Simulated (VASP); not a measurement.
The VASP input:

POSCAR:
```
Al2O3
1.0
    2.3988000139      1.3849478338      4.4627087000
   -2.3988000139      1.3849478338      4.4627087000
    0.0000000000     -2.7698956675      4.4627087000
Al O
4 6
Direct
    0.6931981500      0.6931981500      0.6931981500
    0.3068018500      0.3068018500      0.3068018500
    0.5000000000      0.5000000000      0.5000000000
    0.0000000000      0.0000000000      0.0000000000
    0.1079725200      0.3960377100      0.7203614700
    0.2796385300      0.8920274800      0.6039622900
    0.6039622900      0.2796385300      0.8920274800
    0.3960377100      0.7203614700      0.1079725200
    0.7203614700      0.1079725200      0.3960377100
    0.8920274800      0.6039622900      0.2796385300
```

INCAR.step1:
```
SYSTEM = Al2O3
PREC = Accurate ; ENCUT = 520
EDIFF = 1E-6 ; ISMEAR = -1
SIGMA = 0.05 ; LREAL = .False.
LASPH = .True. ; NELM = 80
ALGO = Normal ; ISIF = 2
LWAVE = .False. ; LCHARG = .True.
GGA = PS ; NBANDS = 35
```

KPOINTS.step1:
```
Automatic mesh
0
Gamma
  7 7 7
  0 0 0
```

INCAR.step2:
```
SYSTEM = Al2O3
PREC = Accurate ; ENCUT = 520
EDIFF = 1E-6 ; ISMEAR = 0
SIGMA = 0.05 ; LREAL = .False.
LASPH = .True. ; NELM = 80
ALGO = Normal ; ISIF = 2
LWAVE = .False. ; LCHARG = .False.
GGA = PS ; NBANDS = 35
ICHARG = 11
```

KPOINTS.step2:
```
path GLB1,BZGX,QFP1Z,LP
20
line-mode
reciprocal
 0.0000000000  0.0000000000  0.0000000000  G
 0.5000000000  0.0000000000  0.0000000000  L

 0.5000000000  0.0000000000  0.0000000000  L
 0.5000000000  0.2308730922 -0.2308730922  B1

 0.7691269078  0.5000000000  0.2308730922  B
 0.5000000000  0.5000000000  0.5000000000  Z

 0.5000000000  0.5000000000  0.5000000000  Z
 0.0000000000  0.0000000000  0.0000000000  G

 0.0000000000  0.0000000000  0.0000000000  G
 0.3654365461  0.0000000000 -0.3654365461  X

 0.6345634539  0.3654365461  0.0000000000  Q
 0.5000000000  0.5000000000  0.0000000000  F

 0.5000000000  0.5000000000  0.0000000000  F
 0.6345634539  0.6345634539  0.2308730922  P1

 0.6345634539  0.6345634539  0.2308730922  P1
 0.5000000000  0.5000000000  0.5000000000  Z

 0.5000000000  0.0000000000  0.0000000000  L
 0.7691269078  0.3654365461  0.3654365461  P
```

System: Al₂O₃, space group R-3 (No. 148), 10 atoms in the primitive cell.

Method: PBEsol, VASP PAW PBE potentials, release 64 (Al, O), no spin polarisation, no spin-orbit coupling, 7×7×7 k mesh, 520 eV cutoff, Fermi-Dirac smearing of 0.05 eV (VASP 6.6.1).

Predict the main features of the band structure and density of states. The path is Γ–L–B1|B–Z–Γ–X|Q–F–P1–Z|L–P.

The bands leave a gap. The gap along this path is 5.96 eV, from the valence-band top between Γ and X to the conduction-band bottom at Γ; the smallest direct gap, at Γ, is only slightly larger at 5.99 eV. At Γ the top valence band lies only 0.02 eV lower. The direct gaps are 8.27 eV at Z and 5.99 eV at Γ. Within the window shown, the tallest peak of the filled states lies 1.0 eV under the valence-band top, at about 9.4 states per eV and cell.

The PAW data sets were made with another functional. LDA, GGA and most meta-GGA functionals understate gaps. The usual form of Al2O3 is corundum. In reduced coordinates of the cell that was run, L is (0.5, 0, 0), B1 is (0.5, 0.231, −0.231), B is (0.769, 0.5, 0.231), Z is (0.5, 0.5, 0.5), X is (0.365, 0, −0.365), Q is (0.635, 0.365, 0), F is (0.5, 0.5, 0), P1 is (0.635, 0.635, 0.231) and P is (0.769, 0.365, 0.365).

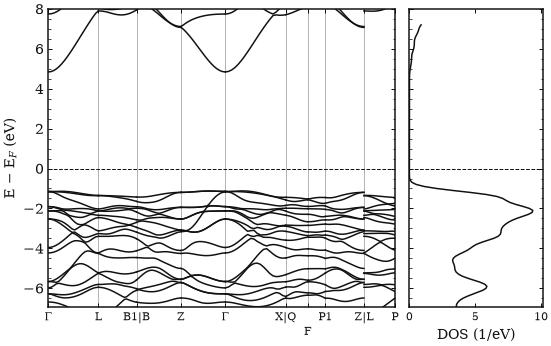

Band structure and density of states. Energies are counted from the Fermi level. The DOS curve is built from the levels of the k mesh with Gaussians 0.55 eV wide, which also blur the band edges; ripples of that width can come from the mesh.

Time and hardware: the PBEsol band structure behind this (10 atoms in its input) took 4.4 min (wall time) on one MPI rank of Intel Xeon 6975P-C (Granite Rapids). Command: `mpirun -np 1 vasp_std > vasp.out`. The host was shared with other jobs, which can slow a run.
